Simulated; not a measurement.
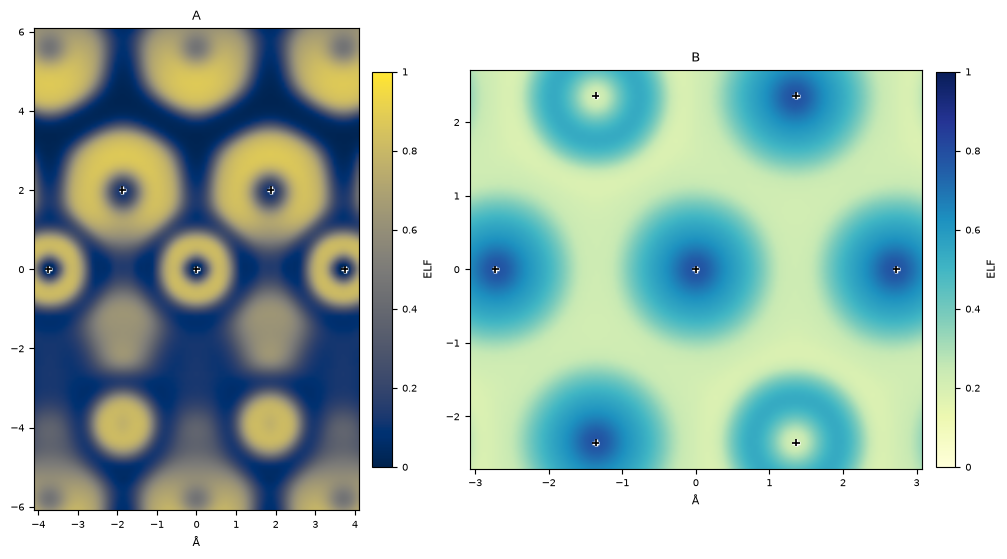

The ELF of 2 systems, each on a plane through atoms (crosses mark nuclei in the plane).

The calculation used an electronic-structure code, DFT, PAW plane waves, PBE.

System 1: PdAu3, the (111) plane of the conventional cell. Space group Pm-3m; built by placing these elements on a known structure type; computed pressure about 47 GPa in this cell; computed without spin polarisation.

```
Au Pd
1.0
     3.85211    0.00000    0.00000
     0.00000    3.85211    0.00000
     0.00000    0.00000    3.85211
Au Pd
3 1
Direct
  0.00000 0.50000 0.50000
  0.50000 0.00000 0.50000
  0.50000 0.50000 0.00000
  0.00000 0.00000 0.00000
```

System 2: ZrSe3, the (101) plane of the conventional cell. Space group P2₁/m; not relaxed (largest force 0.4 eV/Å); computed pressure about 3 GPa in this cell.

```
CELL_PARAMETERS angstrom
5.41025 0.00000 0.00000
0.00000 3.74835 0.00000
-1.22927 0.00000 9.36251
ATOMIC_POSITIONS crystal
Se 0.76200 0.25000 0.55400
Se 0.23800 0.75000 0.44600
Zr 0.28500 0.25000 0.65600
Zr 0.71500 0.75000 0.34400
Se 0.45600 0.25000 0.17400
Se 0.54400 0.75000 0.82600
Se 0.88800 0.25000 0.16900
Se 0.11200 0.75000 0.83100
```

Q: Match each panel to its system.

A: Panel A is system 2, ZrSe3: the plane holds Zr and Se. Zr–Se (2.74 Å): the ELF is about 0.40 at the midpoint. Panel B is system 1, PdAu3: the plane holds Au and Pd. Au–Au (2.72 Å): the ELF is about 0.25 at the midpoint (no localised pair shows between them).

Of two timed runs behind this (inputs of 4 to 8 atoms), the shorter needed 21 s of wall time and the longer 1.7 min, on one thread (processor not recorded). The program was a development build.
